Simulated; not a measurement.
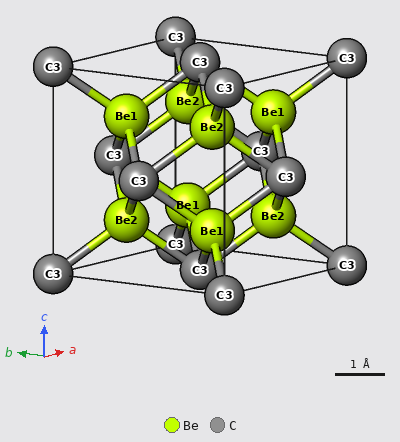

**Figure 1.** The structure as given in the input (ball-and-stick view of the cell 4 times as large as that of the calculation, set on its symmetry axes, seen at an oblique angle; atoms are numbered from 1 in the order of the input).

**What a change does: single-point calculation on Be$_{2}$C**

System: Be$_{2}$C (Fm-3m, 3 atoms in the cell).
Method of run 1: DFT PBE, scalar-relativistic, plane waves, PAW, no spin polarisation.

The structure derives from an entry of the Crystallography Open Database. Text and figures count atoms from 1; the logs count them from 0 in places.

**Input file, run 1**
```yaml
crystal:
  lattice:
    - [0.0, 2.1620556, 2.1620556]
    - [2.1620556, 0.0, 2.1620556]
    - [2.1620556, 2.1620556, 0.0]
  atoms:
    - { symbol: Be, position: [0.25, 0.25, 0.25] }
    - { symbol: Be, position: [0.75, 0.75, 0.75] }
    - { symbol: C, position: [0.0, 0.0, 0.0] }
basis:
  ecutwfc: 420
kpoints:
  mp_grid: { grid: [12, 12, 12] }
hamiltonian:
  xc: pbe
scf:
  occupations: { method: gaussian, width: 0.02 }
output:
  forces: true
  stress: true
  eigenvalues: true
```

Command:
```bash
dft run input.yaml --threads 1 --pin off --max-ram 1331MiB --backend cpu --events-out ev --progress --plain --runs-dir out
```

Hardware: 1 thread of an Arm (aarch64) CPU, shared host.

**Output, shortened to warnings, some set-up lines, iterations and results (run 1)**
```
Basis set: ecut = 420 eV, 411 PW (Γ), exchange–correlation on 48×48×48 points (8 copies of the dense FFT grid, shifted against one another)
Symmetry: 48 space group operations
k-points: 72 of 1728
Initial density: superposition of atomic densities (neutral atoms: chi_scale 0, normalization atom), corrected by the library's trained network
[...]
SCF iter   1: F=—  HF=-437.172037 eV  |F-HF|=—  |Δ(HF+E_count)|=         —  Δρ=6.54e-4  dr2=1.75e-5  ethr=1.77e-3  ⟨swp⟩=6.0  Hψ=4319  notcnv=0
SCF iter   2: F=—  HF=-437.172261 eV  |F-HF|=—  |Δ(HF+E_count)|=   2.24e-4  Δρ=3.34e-4  dr2=4.88e-6  ethr=2.19e-7  ⟨swp⟩=2.3  Hψ=1542  notcnv=0
SCF iter   3: F=—  HF=-437.172240 eV  |F-HF|=—  |Δ(HF+E_count)|=   2.09e-5  Δρ=1.27e-4  dr2=3.56e-6  ethr=6.09e-8  ⟨swp⟩=2.0  Hψ=864  notcnv=0
SCF iter   4: F=—  HF=-437.172239 eV  |F-HF|=—  |Δ(HF+E_count)|=   1.06e-6  Δρ=3.24e-5  dr2=2.19e-7  ethr=4.45e-8  ⟨swp⟩=2.1  Hψ=811  notcnv=0
SCF iter   5: F=-437.172239 eV  HF=-437.172239 eV  |F-HF|=3.71e-9  |Δ(HF+E_count)|=   5.13e-8  Δρ=5.61e-6  dr2=6.10e-9  ethr=2.73e-9  ⟨swp⟩=2.3  Hψ=825  notcnv=0
SCF iter   6: F=-437.172239 eV  HF=-437.172239 eV  |F-HF|=1.71e-10  |Δ(HF+E_count)|=  9.45e-10  Δρ=1.19e-6  dr2=2.74e-10  ethr=7.63e-11  ⟨swp⟩=1.2  Hψ=1733  notcnv=0
SCF 1 converged in 6 iterations: F = -437.172239 eV  dr2 = 2.74e-10
SCF converged after 6 iterations
Free energy (F): -437.172239 eV
Harris-Foulkes:  -437.172239 eV  (|F-HF|=1.71e-10)
Internal energy: -437.172239 eV  (E = F + TS)
E sigma→0 (E₀):  -437.172239 eV
Fermi energy:    10.212074 eV
--- Per-component energies (eV) ---
  E_band       = 25.434985
  E_kinetic    = 135.480552
  E_local      = -87.188689  (includes V_loc(G=0)·N_el)
  E_nonlocal   = 35.328220
  E_hartree    = 27.417409
  E_xc         = -89.359431
  E_vxc        = -103.519810  (∫ρ·V_xc dr)
  E_paw        = -218.390897  (= ΣΔE_a)
  E_vpaw       = -9.500255  (= ΣTr[D̂ρ^β])
  E_aug_tail   = 0.000007  (compensation charges beyond the density's cutoff)
  E_ewald      = -240.459410
  E_smearing   = -0.000000  (= −TS)
  E_closure    = -0.000000  (closes the sum)
  Σ components = -437.172239   (vs F -437.172239, Δ=0.00e0)
--- Forces (eV/Å), atoms counted from 1 ---
  atom   1  Be    -0.00000000    -0.00000000     0.00000000
  atom   2  Be     0.00000000    -0.00000000    -0.00000000
  atom   3  C     -0.00000000    -0.00000000     0.00000000
  max |Σ_I F_I| component: 2.78e-17 eV/Å
--- Stress (GPa, compression-positive) ---
        0.609882       0.000000       0.000000
       -0.000000       0.609882      -0.000000
        0.000000       0.000000       0.609882
  P = ⅓ Tr σ = 0.6099 GPa (6.099 kbar)
```

The input of run 2 differs as follows (lines with − go, lines with + come):
```diff
-    - [0.0, 2.1620556, 2.1620556]
-    - [2.1620556, 0.0, 2.1620556]
-    - [2.1620556, 2.1620556, 0.0]
+    - [0.0, 2.22906235, 2.22906235]
+    - [2.22906235, 0.0, 2.22906235]
+    - [2.22906235, 2.22906235, 0.0]
-  xc: pbe
+  xc: pbesol
```

Predict how the results change.

The total energies belong to different methods, so their difference says nothing on which is more stable or more accurate. The gap on the mesh goes from 1.17 to 1.03 eV. The pressure goes from 0.61 to −17.41 GPa. The volume per atom goes from 6.74 to 7.38 Å³. The functional changes from PBE to PBEsol. The number of SCF iterations is the same.

**Output, shortened to warnings, some set-up lines, iterations and results (run 2)**
```
Basis set: ecut = 420 eV, 411 PW (Γ), exchange–correlation on 48×48×48 points (8 copies of the dense FFT grid, shifted against one another)
Symmetry: 48 space group operations
k-points: 72 of 1728
Initial density: superposition of atomic densities (neutral atoms: chi_scale 0, normalization atom), corrected by the library's trained network
[...]
SCF iter   1: F=—  HF=-428.046892 eV  |F-HF|=—  |Δ(HF+E_count)|=         —  Δρ=5.35e-3  dr2=8.23e-3  ethr=1.77e-3  ⟨swp⟩=6.0  Hψ=4329  notcnv=0
SCF iter   2: F=—  HF=-428.044551 eV  |F-HF|=—  |Δ(HF+E_count)|=   2.34e-3  Δρ=1.63e-3  dr2=5.00e-4  ethr=1.03e-4  ⟨swp⟩=2.3  Hψ=1520  notcnv=0
SCF iter   3: F=—  HF=-428.044386 eV  |F-HF|=—  |Δ(HF+E_count)|=   1.65e-4  Δρ=4.61e-4  dr2=3.61e-5  ethr=6.24e-6  ⟨swp⟩=2.4  Hψ=889  notcnv=0
SCF iter   4: F=—  HF=-428.044358 eV  |F-HF|=—  |Δ(HF+E_count)|=   2.84e-5  Δρ=3.88e-5  dr2=1.59e-7  ethr=4.51e-7  ⟨swp⟩=1.8  Hψ=728  notcnv=0
SCF iter   5: F=-428.044357 eV  HF=-428.044357 eV  |F-HF|=1.60e-9  |Δ(HF+E_count)|=   3.94e-8  Δρ=3.91e-6  dr2=3.23e-9  ethr=1.98e-9  ⟨swp⟩=2.5  Hψ=853  notcnv=0
SCF iter   6: F=-428.044357 eV  HF=-428.044357 eV  |F-HF|=3.41e-13  |Δ(HF+E_count)|=  2.86e-10  Δρ=7.17e-8  dr2=6.51e-13  ethr=4.04e-11  ⟨swp⟩=1.4  Hψ=1736  notcnv=0
SCF 1 converged in 6 iterations: F = -428.044357 eV  dr2 = 6.51e-13
SCF converged after 6 iterations
Free energy (F): -428.044357 eV
Harris-Foulkes:  -428.044357 eV  (|F-HF|=3.41e-13)
Internal energy: -428.044357 eV  (E = F + TS)
E sigma→0 (E₀):  -428.044357 eV
Fermi energy:    9.079283 eV
--- Per-component energies (eV) ---
  E_band       = 19.517967
  E_kinetic    = 130.181265
  E_local      = -91.127871  (includes V_loc(G=0)·N_el)
  E_nonlocal   = 34.519747
  E_hartree    = 28.162276
  E_xc         = -87.179014
  E_vxc        = -101.314889  (∫ρ·V_xc dr)
  E_paw        = -209.409853  (= ΣΔE_a)
  E_vpaw       = -9.064848  (= ΣTr[D̂ρ^β])
  E_aug_tail   = 0.000007  (compensation charges beyond the density's cutoff)
  E_ewald      = -233.231078
  E_core_change = 0.040163  (= ΣΔE_core)
  E_smearing   = -0.000000  (= −TS)
  E_closure    = -0.000000  (closes the sum)
  Σ components = -428.044357   (vs F -428.044357, Δ=0.00e0)
--- Forces (eV/Å), atoms counted from 1 ---
  atom   1  Be     0.00000000    -0.00000000     0.00000000
  atom   2  Be     0.00000000    -0.00000000    -0.00000000
  atom   3  C     -0.00000000     0.00000000     0.00000000
  max |Σ_I F_I| component: 1.16e-17 eV/Å
--- Stress (GPa, compression-positive) ---
      -17.407710      -0.000000      -0.000000
        0.000000     -17.407710      -0.000000
       -0.000000      -0.000000     -17.407710
  P = ⅓ Tr σ = -17.4077 GPa (-174.077 kbar)
```

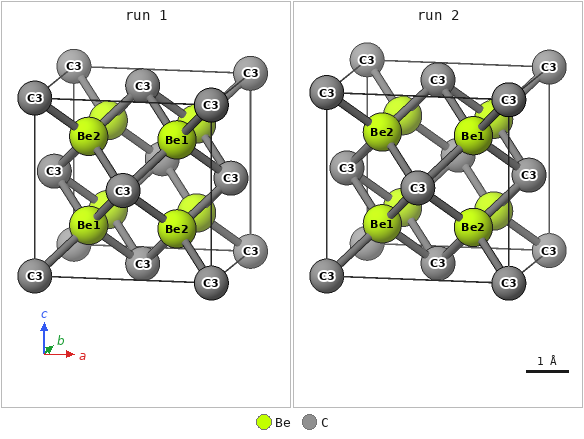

**Figure 2.** The two input geometries at one scale (ball-and-stick view of the cell 4 times as large as that of the calculation, set on its symmetry axes, seen slightly off an axis). No atom moves by more than 0.005 Å relative to the cell. Cell: a = b = c 4.324 → 4.458 Å (+3.1 %). Volume +9.6 %. Among the contacts that change: Be1–C3 1.872 → 1.930 Å.

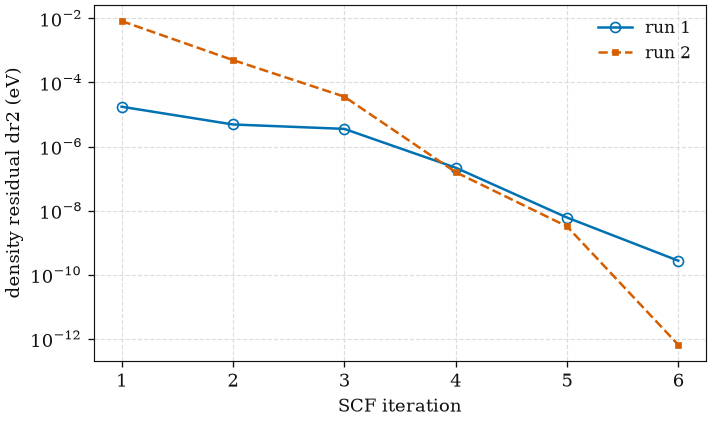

**Figure 3.** Convergence of the two runs: density residual dr2 against the SCF iteration. Run 1 takes 6 iterations in all, and run 2 takes 6.

**The two runs side by side**

```csv
quantity,run 1,run 2
outcome,converged,converged
free energy per atom (eV),−145.7241,−142.6815
gap on the mesh (eV),1.17,1.03
pressure (GPa),0.61,−17.41
volume per atom (Å³),6.74,7.38
largest force (eV/Å),0.000,0.000
SCF iterations,6,6
irreducible k-points,72,72
plane waves at Γ,411,411
wall time (shared host),1 s,1.1 s
```

For run 2: The cell is under a tension of 17.4 GPa at this level, so it is not at its volume of zero pressure.
